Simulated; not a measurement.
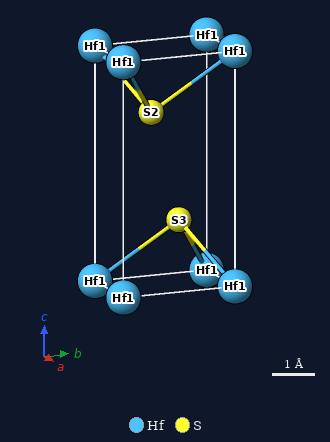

Fig. 1: The structure (ball-and-stick view of the cell of the calculation, seen slightly off an axis; atoms are numbered from 1 in the order of the input).

## HfS2: a changed input and its effect

System: HfS2 (P-3m1, 3 atoms in the cell).
Method of the first run: DFT, PBE, dispersion d3bj, plane waves, PAW, Ueff = 6 eV on Hf d, no spin polarisation.

The structure derives from a Materials Project entry. Text and figures count atoms from 1; the logs count them from 0 in places.

Input, the first run:
```yaml
crystal:
  lattice:
    - [3.6058628441, 0.0, 0.0]
    - [-1.8029314221, 3.1227688256, 0.0]
    - [0.0, 0.0, 5.7703877486]
  atoms:
    - { symbol: Hf, position: [0.0, 0.0, 0.0] }
    - { symbol: S, position: [0.6666666667, 0.3333333333, 0.7476059866] }
    - { symbol: S, position: [0.3333333333, 0.6666666667, 0.2523940134] }
basis:
  ecutwfc: 420
kpoints:
  mp_grid: { grid: [12, 12, 6] }
hamiltonian:
  xc: pbe
  dispersion: d3bj
  hubbard: { sites: [{ species: Hf, l: d, u_eff: 6.0 }], double_counting: fll }
scf:
  occupations: { method: gaussian, width: 0.05 }
  initial_density: { chi_scale: 0.3 }
output:
  forces: true
  eigenvalues: true
  stress: true
```

Launched with:
```bash
dft run input.yaml --threads 1 --pin off --max-ram 2560MiB --backend cpu --events-out ev --progress --plain --runs-dir out
```

Hardware: 1 thread of AMD EPYC (Zen 5), 32 GiB of memory available, shared host.

Output, shortened to warnings, some set-up lines, iterations and results (the first run):
```
Basis set: ecut = 420 eV, 1243 PW (Γ), exchange–correlation on 50×50×80 points (8 copies of the dense FFT grid, shifted against one another)
Symmetry: 12 space group operations
k-points: 100 of 864
Initial density: superposition of atomic densities (chi_scale 0.3, normalization cell, long waves kept (reshape's long-wave potential 0.21 eV rms))
[...]
SCF iter   1: F=—  HF=-17547.996444 eV  |F-HF|=—  |Δ(HF+E_count)|=         —  Δρ=3.08e-1  dr2=1.94e2  ethr=3.10e-3  ⟨swp⟩=6.0  Hψ=10600  notcnv=0
SCF iter   2: F=—  HF=-17531.099676 eV  |F-HF|=—  |Δ(HF+E_count)|=    1.69e1  Δρ=1.45e-1  dr2=3.42e1  ethr=3.10e-3  ⟨swp⟩=3.8  Hψ=7383  notcnv=0  defer=17
SCF iter   3: F=—  HF=-17531.558222 eV  |F-HF|=—  |Δ(HF+E_count)|=   4.59e-1  Δρ=1.13e-1  dr2=9.98e0  ethr=3.10e-3  ⟨swp⟩=4.3  Hψ=8346  notcnv=0  defer=6
SCF iter   4: F=—  HF=-17524.525223 eV  |F-HF|=—  |Δ(HF+E_count)|=    7.03e0  Δρ=5.86e-2  dr2=4.79e0  ethr=3.10e-3  ⟨swp⟩=5.4  Hψ=8026  notcnv=0  defer=2
SCF iter   5: F=—  HF=-17526.708256 eV  |F-HF|=—  |Δ(HF+E_count)|=    2.18e0  Δρ=4.07e-2  dr2=3.76e0  ethr=3.10e-3  ⟨swp⟩=4.6  Hψ=5695  notcnv=0  defer=2
SCF iter   6: F=—  HF=-17526.011159 eV  |F-HF|=—  |Δ(HF+E_count)|=   6.97e-1  Δρ=2.52e-2  dr2=9.27e-1  ethr=3.10e-3  ⟨swp⟩=4.0  Hψ=4261  notcnv=0  defer=2
SCF iter   7: F=—  HF=-17525.865640 eV  |F-HF|=—  |Δ(HF+E_count)|=   1.46e-1  Δρ=1.65e-2  dr2=4.16e-1  ethr=2.44e-3  ⟨swp⟩=2.4  Hψ=3159  notcnv=0  defer=2
SCF iter   8: F=—  HF=-17525.806133 eV  |F-HF|=—  |Δ(HF+E_count)|=   5.95e-2  Δρ=3.90e-3  dr2=2.63e-2  ethr=1.09e-3  ⟨swp⟩=4.4  Hψ=4390  notcnv=0  defer=3
SCF iter   9: F=—  HF=-17525.816439 eV  |F-HF|=—  |Δ(HF+E_count)|=   1.03e-2  Δρ=6.46e-3  dr2=6.73e-2  ethr=6.93e-5  ⟨swp⟩=3.1  Hψ=5238  notcnv=0  defer=2
SCF iter  10: F=—  HF=-17525.799858 eV  |F-HF|=—  |Δ(HF+E_count)|=   1.66e-2  Δρ=3.99e-4  dr2=1.88e-4  ethr=6.93e-5  ⟨swp⟩=3.5  Hψ=5074  notcnv=0  defer=2
SCF iter  11: F=—  HF=-17525.799898 eV  |F-HF|=—  |Δ(HF+E_count)|=   4.01e-5  Δρ=5.89e-5  dr2=1.02e-6  ethr=4.96e-7  ⟨swp⟩=2.0  Hψ=4237  notcnv=0
SCF iter  12: F=—  HF=-17525.799895 eV  |F-HF|=—  |Δ(HF+E_count)|=   2.93e-6  Δρ=1.17e-5  dr2=1.82e-7  ethr=2.68e-9  ⟨swp⟩=2.0  Hψ=3158  notcnv=0
SCF iter  13: F=-17525.799895 eV  HF=-17525.799895 eV  |F-HF|=4.17e-9  |Δ(HF+E_count)|=   3.31e-8  Δρ=2.20e-6  dr2=5.83e-9  ethr=2.63e-10  ⟨swp⟩=7.5  Hψ=12247  notcnv=0
SCF 1 converged in 13 iterations: F = -17525.799895 eV  dr2 = 5.83e-9
SCF converged after 13 iterations
Free energy (F): -17525.799895 eV
Harris-Foulkes:  -17525.799895 eV  (|F-HF|=4.17e-9)
Internal energy: -17525.799895 eV  (E = F + TS)
E sigma→0 (E₀):  -17525.799895 eV
Fermi energy:    10.923658 eV
--- Per-component energies (eV) ---
  E_band       = -203.010252
  E_kinetic    = 636.179177
  E_local      = -8000.667966  (includes V_loc(G=0)·N_el)
  E_nonlocal   = -1186.153082
  E_hartree    = 3686.269285
  E_xc         = -495.454418
  E_vxc        = -442.396710  (∫ρ·V_xc dr)
  E_hubbard    = 4.963008  (on-site DFT+U / exact-exchange correction)
  E_vhub       = 2.994390  (the Hubbard potential's part of the band-sum identity)
  E_paw        = -8127.724784  (= ΣΔE_a)
  E_vpaw       = 1414.502503  (= ΣTr[D̂ρ^β])
  E_aug_tail   = 0.000002  (compensation charges beyond the density's cutoff)
  E_ewald      = -4042.188974
  E_disp       = -1.022141  (pairwise vdW)
  E_smearing   = -0.000000  (= −TS)
  E_closure    = -0.000000  (closes the sum)
  Σ components = -17525.799895   (vs F -17525.799895, Δ=0.00e0)
--- Forces (eV/Å), atoms counted from 1 ---
  atom   1  Hf     0.00000000     0.00000000     0.00000000
  atom   2  S     -0.00000000     0.00000000    -0.38782412
  atom   3  S      0.00000000    -0.00000000     0.38782412
  max |Σ_I F_I| component: 1.11e-16 eV/Å
--- Stress (GPa, compression-positive) ---
        8.683490      -0.000000      -0.000000
       -0.000000       8.683490       0.000000
       -0.000000       0.000000       3.270295
  P = ⅓ Tr σ = 6.8791 GPa (68.791 kbar)
Occupation matrices written to [file]
```

For the second run the input was changed thus:
```diff
-  hubbard: { sites: [{ species: Hf, l: d, u_eff: 6.0 }], double_counting: fll }
-  initial_density: { chi_scale: 0.3 }
```

What does this change do to the results?

The total energies belong to different models, so their difference says nothing on which is more stable or more accurate. The gap on the mesh goes from 1.98 to 0.85 eV. The pressure goes from 6.88 to −0.01 GPa. The largest force goes from 0.388 to 0.001 eV/Å. U penalises partly filled orbitals: filled states of the shell move down and empty ones up, so the larger U gives the wider gap. The SCF takes 7 iterations against 13. On the same kind of shared host the second run took about 0.43 times as long. The two runs start from different initial densities, which also moves the count.

Output, shortened to warnings, some set-up lines, iterations and results (the second run):
```
Basis set: ecut = 420 eV, 1243 PW (Γ), exchange–correlation on 50×50×80 points (8 copies of the dense FFT grid, shifted against one another)
Symmetry: 12 space group operations
k-points: 100 of 864
Initial density: superposition of atomic densities (neutral atoms: chi_scale 0, normalization atom), corrected by the library's trained network
[...]
SCF iter   1: F=—  HF=-17531.164167 eV  |F-HF|=—  |Δ(HF+E_count)|=         —  Δρ=1.40e-3  dr2=5.33e-4  ethr=1.77e-3  ⟨swp⟩=5.5  Hψ=9638  notcnv=0
SCF iter   2: F=—  HF=-17531.163867 eV  |F-HF|=—  |Δ(HF+E_count)|=   3.00e-4  Δρ=8.47e-4  dr2=2.31e-4  ethr=1.40e-6  ⟨swp⟩=2.9  Hψ=5187  notcnv=0
SCF iter   3: F=—  HF=-17531.164196 eV  |F-HF|=—  |Δ(HF+E_count)|=   3.29e-4  Δρ=2.04e-4  dr2=8.45e-5  ethr=6.07e-7  ⟨swp⟩=2.0  Hψ=3519  notcnv=0
SCF iter   4: F=—  HF=-17531.164281 eV  |F-HF|=—  |Δ(HF+E_count)|=   8.41e-5  Δρ=9.37e-5  dr2=1.74e-5  ethr=2.22e-7  ⟨swp⟩=2.5  Hψ=3046  notcnv=0
SCF iter   5: F=—  HF=-17531.164284 eV  |F-HF|=—  |Δ(HF+E_count)|=   3.24e-6  Δρ=4.47e-5  dr2=1.98e-6  ethr=4.57e-8  ⟨swp⟩=2.5  Hψ=3648  notcnv=0
SCF iter   6: F=—  HF=-17531.164283 eV  |F-HF|=—  |Δ(HF+E_count)|=   5.29e-7  Δρ=1.89e-5  dr2=2.85e-7  ethr=5.20e-9  ⟨swp⟩=2.0  Hψ=4094  notcnv=0
SCF iter   7: F=-17531.164284 eV  HF=-17531.164284 eV  |F-HF|=3.53e-8  |Δ(HF+E_count)|=   3.86e-7  Δρ=7.66e-6  dr2=5.56e-8  ethr=2.63e-10  ⟨swp⟩=4.9  Hψ=9265  notcnv=0
SCF 1 converged in 7 iterations: F = -17531.164284 eV  dr2 = 5.56e-8
SCF converged after 7 iterations
Free energy (F): -17531.164284 eV
Harris-Foulkes:  -17531.164284 eV  (|F-HF|=3.53e-8)
Internal energy: -17531.164284 eV  (E = F + TS)
E sigma→0 (E₀):  -17531.164284 eV
Fermi energy:    10.081167 eV
--- Per-component energies (eV) ---
  E_band       = -190.705998
  E_kinetic    = 635.143432
  E_local      = -8016.005412  (includes V_loc(G=0)·N_el)
  E_nonlocal   = -1186.765380
  E_hartree    = 3701.618302
  E_xc         = -494.421398
  E_vxc        = -441.239290  (∫ρ·V_xc dr)
  E_paw        = -8127.522714  (= ΣΔE_a)
  E_vpaw       = 1414.935057  (= ΣTr[D̂ρ^β])
  E_aug_tail   = 0.000002  (compensation charges beyond the density's cutoff)
  E_ewald      = -4042.188974
  E_disp       = -1.022141  (pairwise vdW)
  E_smearing   = -0.000000  (= −TS)
  E_closure    = -0.000000  (closes the sum)
  Σ components = -17531.164284   (vs F -17531.164284, Δ=0.00e0)
--- Forces (eV/Å), atoms counted from 1 ---
  atom   1  Hf     0.00000000     0.00000000     0.00000000
  atom   2  S     -0.00000000    -0.00000000    -0.00065659
  atom   3  S      0.00000000     0.00000000     0.00065659
  max |Σ_I F_I| component: 9.25e-18 eV/Å
--- Stress (GPa, compression-positive) ---
       -0.012599      -0.000000      -0.000000
       -0.000000      -0.012599       0.000000
       -0.000000       0.000000      -0.015933
  P = ⅓ Tr σ = -0.0137 GPa (-0.137 kbar)
```

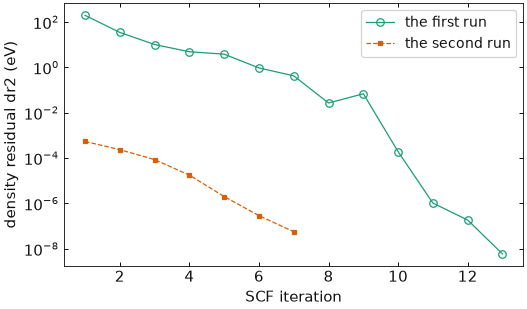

Fig. 2: Convergence of the two runs: density residual dr2 against the SCF iteration. The first run takes 13 iterations in all, and the second run takes 7.

The two runs side by side:

| quantity | the first run | the second run |
| --- | --- | --- |
| outcome | converged | converged |
| free energy per atom (eV) | −5841.9333 | −5843.7214 |
| gap on the mesh (eV) | 1.98 | 0.85 |
| pressure (GPa) | 6.88 | −0.01 |
| largest force (eV/Å) | 0.388 | 0.001 |
| SCF iterations | 13 | 7 |
| irreducible k-points | 100 | 100 |
| plane waves at Γ | 1243 | 1243 |
| wall time (shared host) | 4.8 s | 2.1 s |

For both runs: Spin–orbit coupling is left out, which matters for Hf.
